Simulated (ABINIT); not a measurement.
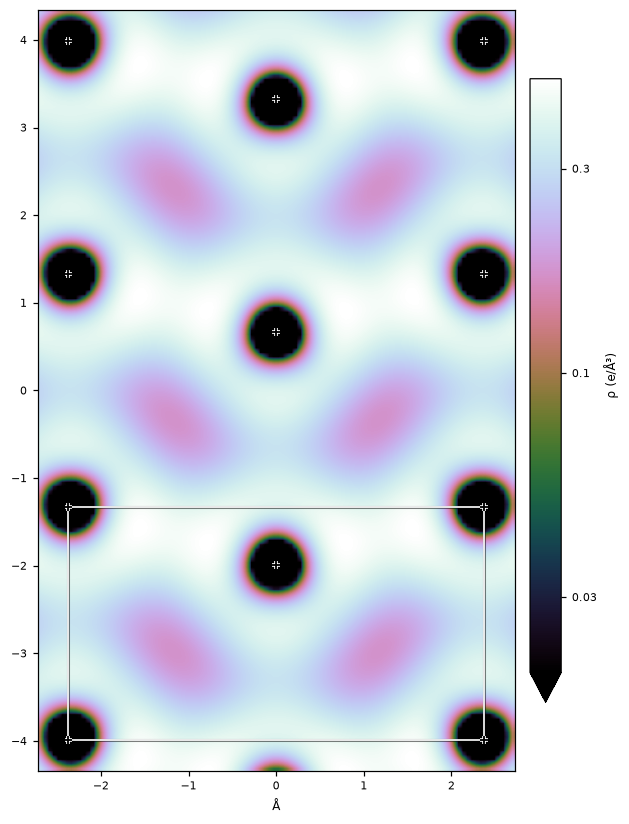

The valence electron density on a plane through atoms (crosses mark nuclei in the plane).

These are results of ABINIT, Kohn-Sham DFT of a periodic cell, PBE, JTH PAW PBE v2.0, not measurements.

Candidates:
A. Si, a = 4.74 Å, b = 4.74 Å, c = 2.66 Å, α = 90.00°, β = 90.00°, γ = 90.00°. Space group I4₁/amd; a structure from a database of computed crystals, not necessarily the ambient phase; computed pressure about 3 GPa in this cell.
B. Te2Mo, a = 3.52 Å, b = 3.52 Å, c = 13.97 Å, α = 90.00°, β = 90.00°, γ = 120.00°. Space group P1; not relaxed (largest force 1.4 eV/Å); computed pressure about 5 GPa in this cell.
C. Ge, a = 5.24 Å, b = 5.24 Å, c = 5.24 Å, α = 90.00°, β = 90.00°, γ = 90.00°. Space group Im-3m; a generated structure, not necessarily the stable one.

### Which candidate gave the map?

Candidate A: Si on the (010) plane of the conventional cell, which holds Si. Si–Si (2.46 Å): ρ at the midpoint is about 0.45 e/Å³.

Time and hardware: 3 timed runs behind this (PBE single point; inputs of 2 to 6 atoms) took 11 s to 6.7 min of wall time each, on one thread of Arm Neoverse V1 or Arm Neoverse V2. Launch command: `abinit run.abi > log 2>&1`. The hosts were shared with other jobs, which can slow a run.
